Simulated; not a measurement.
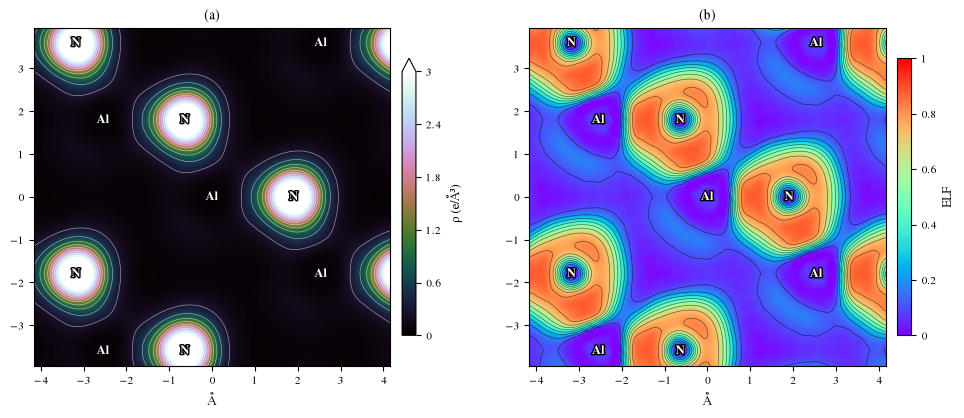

AlN. (a) valence pseudo-density; (b) ELF on the (100) plane of the calculation cell.

Space group F-43m; a cell that goes back to a database of computed crystals (as listed there, or changed since), not necessarily the ambient phase.

The calculation used DFT PBE, scalar-relativistic, plane waves, PAW.

### What does the map show?

- The section cuts through Al and N sites.
- Al–N (1.91 Å): ρ at the midpoint is about 0.67 e/Å³; the ELF peaks at about 0.90 in the valence shell of N, 0.8 Å from its nucleus, and is about 0.85 at the midpoint.
- Between the atoms the lowest density in this plane is 0.05 e/Å³.

Timing: a run of the PBE single point behind this (32 atoms in its input) took 1.1 s of wall time on 4 threads of AMD EPYC 9R45 (Zen 5), with a peak memory of 0.7 GiB. The host was shared, and the program was a development build.
